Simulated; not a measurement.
## Two runs on Al$_{2}$Ru

System: Al$_{2}$Ru (I4/mmm, 3 atoms in the cell).
Method of run A: DFT r2SCAN, scalar-relativistic, plane waves, PAW, no spin polarisation.

The structure derives from a Materials Project entry. Text and figures count atoms from 1; the logs count them from 0 in places.

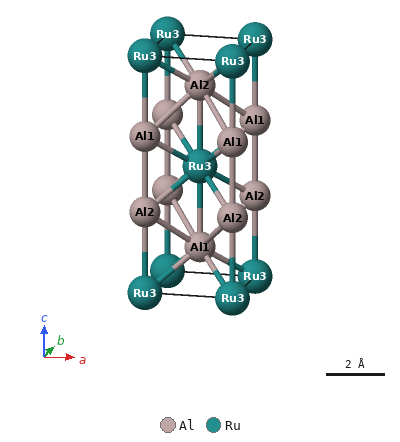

Fig. 1: The structure as given in the input (ball-and-stick view of the cell 2 times as large as that of the calculation, set on its symmetry axes, seen slightly off an axis; atoms are numbered from 1 in the order of the input).

**The input, run A**
```yaml
crystal:
  lattice:
    - [-1.56042162, 1.56042162, 4.22180559]
    - [1.56042162, -1.56042162, 4.22180559]
    - [1.56042162, 1.56042162, -4.22180559]
  atoms:
    - { symbol: Al, position: [0.65920219, 0.65920219, 0.0] }
    - { symbol: Al, position: [0.34079781, 0.34079781, 0.0] }
    - { symbol: Ru, position: [0.0, 0.0, 0.0] }
basis:
  ecutwfc: 500
kpoints:
  mp_grid: { grid: [8, 8, 8] }
hamiltonian:
  xc: r2scan
scf:
  occupations: { method: gaussian, width: 0.1 }
output:
  forces: true
  stress: true
  eigenvalues: true
```

Command:
```bash
dft run input.yaml --threads 2 --pin off --max-ram 5120MiB --backend cpu --events-out ev --progress --plain --runs-dir out
```

Hardware: 2 threads of Intel Xeon @ 2.50GHz (Skylake/Cascade Lake), 189 GiB of memory available, shared host.

**Output, shortened to warnings, some set-up lines, iterations and results (run A)**
```
Basis set: ecut = 500 eV, 1047 PW (Γ), FFT grids on a1+a3, a2+a3, a3, exchange–correlation on 96×96×144 points (64 copies of the dense FFT grid, shifted against one another)
Symmetry: 16 space group operations
k-points: 59 of 512
Initial density: superposition of atomic densities (neutral atoms: chi_scale 0, normalization atom), corrected by the library's trained network
[...]
SCF iter   1: F=—  HF=-6973.751241 eV  |F-HF|=—  |Δ(HF+E_count)|=         —  Δρ=8.46e-3  dr2=1.62e-2  dr2_τ=3.62e-2  ethr=1.77e-3  ⟨swp⟩=5.2  Hψ=4831  notcnv=0
SCF iter   2: F=—  HF=-6973.775081 eV  |F-HF|=—  |Δ(HF+E_count)|=   2.38e-2  Δρ=4.82e-3  dr2=6.52e-3  dr2_τ=1.50e-4  ethr=7.34e-5  ⟨swp⟩=2.0  Hψ=2050  notcnv=0
SCF iter   3: F=—  HF=-6973.778147 eV  |F-HF|=—  |Δ(HF+E_count)|=   3.07e-3  Δρ=6.31e-3  dr2=2.78e-2  dr2_τ=1.76e-3  ethr=2.96e-5  ⟨swp⟩=2.0  Hψ=1314  notcnv=0  recentre
SCF iter   4: F=—  HF=-6973.773533 eV  |F-HF|=—  |Δ(HF+E_count)|=   4.61e-3  Δρ=1.00e-3  dr2=4.81e-4  dr2_τ=4.86e-5  ethr=2.96e-5  ⟨swp⟩=2.6  Hψ=1536  notcnv=0
SCF iter   5: F=—  HF=-6973.773481 eV  |F-HF|=—  |Δ(HF+E_count)|=   5.21e-5  Δρ=2.16e-4  dr2=1.14e-5  dr2_τ=8.48e-7  ethr=2.19e-6  ⟨swp⟩=2.4  Hψ=1275  notcnv=0
SCF iter   6: F=—  HF=-6973.773487 eV  |F-HF|=—  |Δ(HF+E_count)|=   5.84e-6  Δρ=1.92e-5  dr2=5.99e-8  dr2_τ=2.97e-8  ethr=4.55e-10  ⟨swp⟩=4.4  Hψ=4868  notcnv=0
SCF iter   7: F=-6973.773487 eV  HF=-6973.773487 eV  |F-HF|=7.94e-10  |Δ(HF+E_count)|=   6.52e-8  Δρ=4.07e-6  dr2=4.19e-9  dr2_τ=4.94e-10  ethr=2.72e-10  ⟨swp⟩=2.2  Hψ=3329  …
SCF 1 converged in 7 iterations: F = -6973.773487 eV  dr2 = 4.19e-9
SCF converged after 7 iterations
Free energy (F): -6973.773487 eV
Harris-Foulkes:  -6973.773487 eV  (|F-HF|=7.94e-10)
Internal energy: -6973.772099 eV  (E = F + TS)
E sigma→0 (E₀):  -6973.772793 eV
Entropy (-TS):   -0.001388 eV (-0.463 meV/atom)
Fermi energy:    14.171934 eV
--- Per-component energies (eV) ---
  E_band       = -161.253413
  E_kinetic    = 566.764564
  E_local      = -2142.787658  (includes V_loc(G=0)·N_el)
  E_nonlocal   = 362.392103
  E_hartree    = 800.324421
  E_xc         = -260.663107
  E_vxc        = -333.847785  (∫ρ·V_xc dr)
  E_paw        = -4425.987730  (= ΣΔE_a)
  E_vpaw       = -236.209435  (= ΣTr[D̂ρ^β])
  E_aug_tail   = 0.000085  (compensation charges beyond the density's cutoff)
  E_vtau       = 21.783888  (kinetic-family band-sum trace: ∫τ·v_τ [+ j·A + Jᵃ·Aᵃ] dr)
  E_ewald      = -1873.383606
  E_core_change = -0.431172  (= ΣΔE_core)
  E_smearing   = -0.001388  (= −TS)
  E_closure    = 0.000000  (closes the sum)
  Σ components = -6973.773487   (vs F -6973.773487, Δ=0.00e0)
--- Forces (eV/Å), atoms counted from 1 ---
  atom   1  Al     0.00000000    -0.00000000    -0.03001637
  atom   2  Al     0.00000000    -0.00000000     0.03001637
  atom   3  Ru     0.00000000     0.00000000    -0.00000000
  max |Σ_I F_I| component: 2.08e-17 eV/Å
--- Stress (GPa, compression-positive) ---
        0.188467       0.000000       0.000000
        0.000000       0.188467       0.000000
        0.000000       0.000000      -0.015731
  P = ⅓ Tr σ = 0.1204 GPa (1.204 kbar)
```

The input of run B differs as follows (lines with − go, lines with + come):
```diff
-    - [-1.56042162, 1.56042162, 4.22180559]
-    - [1.56042162, -1.56042162, 4.22180559]
-    - [1.56042162, 1.56042162, -4.22180559]
+    - [-1.560910255, 1.560910255, 4.2224917059]
+    - [1.560910255, -1.560910255, 4.2224917059]
+    - [1.560910255, 1.560910255, -4.2224917059]
-    - { symbol: Al, position: [0.65920219, 0.65920219, 0.0] }
-    - { symbol: Al, position: [0.34079781, 0.34079781, 0.0] }
+    - { symbol: Al, position: [0.6590940356, 0.6590940356, 0.0] }
+    - { symbol: Al, position: [0.3409059644, 0.3409059644, 0.0] }
-  mp_grid: { grid: [8, 8, 8] }
+  mp_grid: { grid: [18, 18, 18] }
+  n_extra_bands: 16
```

Predict how the results change.

With the same functional and potentials, run B lies 0.14 meV per atom lower (other lines of the input change too). The largest force goes from 0.030 to 0.001 eV/Å. The SCF takes 6 iterations against 7. The irreducible k-points go from 59 to 480. On the same kind of shared host run B took about 5.6 times as long.

**Output, shortened to warnings, some set-up lines, iterations and results (run B)**
```
Basis set: ecut = 500 eV, 1047 PW (Γ), FFT grids on a1+a3, a2+a3, a3, exchange–correlation on 96×96×144 points (64 copies of the dense FFT grid, shifted against one another)
Symmetry: 16 space group operations
k-points: 480 of 5832
Initial density: superposition of atomic densities (neutral atoms: chi_scale 0, normalization atom), corrected by the library's trained network
[...]
SCF iter   1: F=—  HF=-6973.751915 eV  |F-HF|=—  |Δ(HF+E_count)|=         —  Δρ=8.66e-3  dr2=1.70e-2  dr2_τ=3.63e-2  ethr=1.77e-3  ⟨swp⟩=5.2  Hψ=66214  notcnv=0  defer=2484
SCF iter   2: F=—  HF=-6973.774838 eV  |F-HF|=—  |Δ(HF+E_count)|=   2.29e-2  Δρ=4.08e-3  dr2=6.15e-3  dr2_τ=4.03e-4  ethr=7.73e-5  ⟨swp⟩=2.0  Hψ=24530  notcnv=0  defer=4666
SCF iter   3: F=—  HF=-6973.776156 eV  |F-HF|=—  |Δ(HF+E_count)|=   1.32e-3  Δρ=4.80e-3  dr2=1.40e-2  dr2_τ=9.72e-4  ethr=2.79e-5  ⟨swp⟩=2.1  Hψ=11500  notcnv=0  defer=4666
SCF iter   4: F=—  HF=-6973.773888 eV  |F-HF|=—  |Δ(HF+E_count)|=   2.27e-3  Δρ=6.74e-4  dr2=7.03e-5  dr2_τ=1.06e-5  ethr=2.79e-5  ⟨swp⟩=2.3  Hψ=11859  notcnv=0  defer=4666
SCF iter   5: F=—  HF=-6973.773889 eV  |F-HF|=—  |Δ(HF+E_count)|=   9.08e-7  Δρ=2.17e-4  dr2=6.63e-6  dr2_τ=5.41e-7  ethr=3.20e-7  ⟨swp⟩=2.6  Hψ=13201  notcnv=0  defer=4666
SCF iter   6: F=-6973.773892 eV  HF=-6973.773892 eV  |F-HF|=3.90e-8  |Δ(HF+E_count)|=   3.05e-6  Δρ=2.08e-5  dr2=6.88e-8  dr2_τ=1.23e-8  ethr=4.55e-10  ⟨swp⟩=9.3  Hψ=83974  …
SCF 1 converged in 6 iterations: F = -6973.773892 eV  dr2 = 6.88e-8
SCF converged after 6 iterations
Free energy (F): -6973.773892 eV
Harris-Foulkes:  -6973.773892 eV  (|F-HF|=3.90e-8)
Internal energy: -6973.773380 eV  (E = F + TS)
E sigma→0 (E₀):  -6973.773636 eV
Entropy (-TS):   -0.000512 eV (-0.171 meV/atom)
Fermi energy:    14.104117 eV
--- Per-component energies (eV) ---
  E_band       = -161.596328
  E_kinetic    = 566.697502
  E_local      = -2143.533220  (includes V_loc(G=0)·N_el)
  E_nonlocal   = 362.372740
  E_hartree    = 800.550212
  E_xc         = -260.642230
  E_vxc        = -333.815852  (∫ρ·V_xc dr)
  E_paw        = -4425.977270  (= ΣΔE_a)
  E_vpaw       = -236.195410  (= ΣTr[D̂ρ^β])
  E_aug_tail   = 0.000085  (compensation charges beyond the density's cutoff)
  E_vtau       = 21.780789  (kinetic-family band-sum trace: ∫τ·v_τ [+ j·A + Jᵃ·Aᵃ] dr)
  E_ewald      = -1872.810028
  E_core_change = -0.431172  (= ΣΔE_core)
  E_smearing   = -0.000512  (= −TS)
  E_closure    = 0.000000  (closes the sum)
  Σ components = -6973.773892   (vs F -6973.773892, Δ=0.00e0)
--- Forces (eV/Å), atoms counted from 1 ---
  atom   1  Al     0.00000000     0.00000000    -0.00076190
  atom   2  Al    -0.00000000     0.00000000     0.00076190
  atom   3  Ru    -0.00000000     0.00000000     0.00000000
  max |Σ_I F_I| component: 2.43e-17 eV/Å
--- Stress (GPa, compression-positive) ---
       -0.005313       0.000000      -0.000000
        0.000000      -0.005313       0.000000
       -0.000000      -0.000000       0.001512
  P = ⅓ Tr σ = -0.0030 GPa (-0.030 kbar)
```

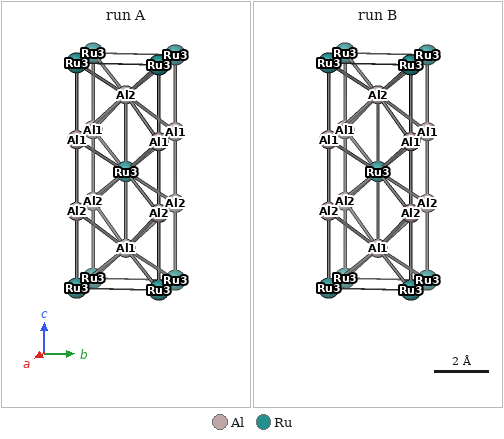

Fig. 2: The two input geometries at one scale (ball-and-stick view of the cell 2 times as large as that of the calculation, set on its symmetry axes, seen slightly off an axis). No atom moves by more than 0.005 Å relative to the cell. Cell: a = b 3.121 → 3.122 Å (0.0 %), c 8.444 → 8.445 Å (0.0 %). Volume +0.1 %.

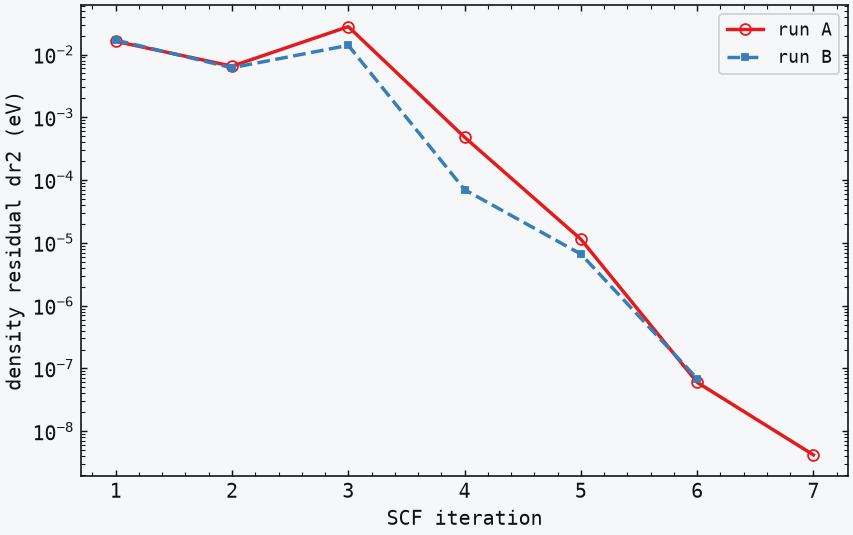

Fig. 3: Convergence of the two runs: density residual dr2 against the SCF iteration. Run A takes 7 iterations in all, and run B takes 6.

**The two runs side by side**

| quantity | run A | run B |
| --- | --- | --- |
| outcome | converged | converged |
| free energy per atom (eV) | −2324.5912 | −2324.5913 |
| energy per atom, smearing taken to zero (eV) | −2324.5909 | −2324.5912 |
| gap on the mesh (eV) | 0.00 | 0.00 |
| pressure (GPa) | 0.12 | 0.00 |
| volume per atom (Å³) | 13.71 | 13.72 |
| largest force (eV/Å) | 0.030 | 0.001 |
| SCF iterations | 7 | 6 |
| irreducible k-points | 59 | 480 |
| plane waves at Γ | 1047 | 1047 |
| wall time (shared host) | 13 s | 74 s |
